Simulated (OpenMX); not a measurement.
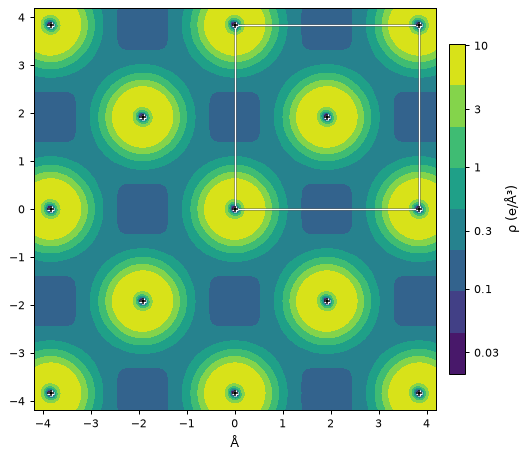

The valence electron density on a plane through atoms (crosses mark nuclei in the plane).

All numbers below come from OpenMX, Kohn-Sham DFT of a periodic cell, PBE, OpenMX 2013 PBE set.

Candidates:
A. V, a = 2.60 Å, b = 2.60 Å, c = 4.72 Å, α = 90.00°, β = 90.00°, γ = 120.00°. Space group P6₃/mmc; a cell that goes back to a database of computed crystals (as listed there, or changed since), not necessarily the ambient phase.
B. Pd, a = 3.84 Å, b = 3.84 Å, c = 3.84 Å, α = 90.00°, β = 90.00°, γ = 90.00°. Space group Fm-3m; computed pressure about 22 GPa in this cell.
C. Mo, a = 3.17 Å, b = 3.17 Å, c = 3.17 Å, α = 90.00°, β = 90.00°, γ = 90.00°. Space group Im-3m; a cell that goes back to a database of computed crystals (as listed there, or changed since), not necessarily the ambient phase; computed pressure about 2 GPa in this cell.

> Which system is this?

Candidate B: Pd on the (001) plane of the conventional cell, which holds Pd. Pd–Pd (2.72 Å): ρ at the midpoint is about 0.34 e/Å³.

Wall-clock times: PBE band structure, 3.4 min; PBE single point (2 runs), 96 s to 5.7 min each. They ran on one thread of various AMD EPYC and Intel Xeon processors. Launch command of the longest: `openmx V.dat -nt 1 > V.std`. Each time covers all that its run computed. The hosts were shared with other jobs.
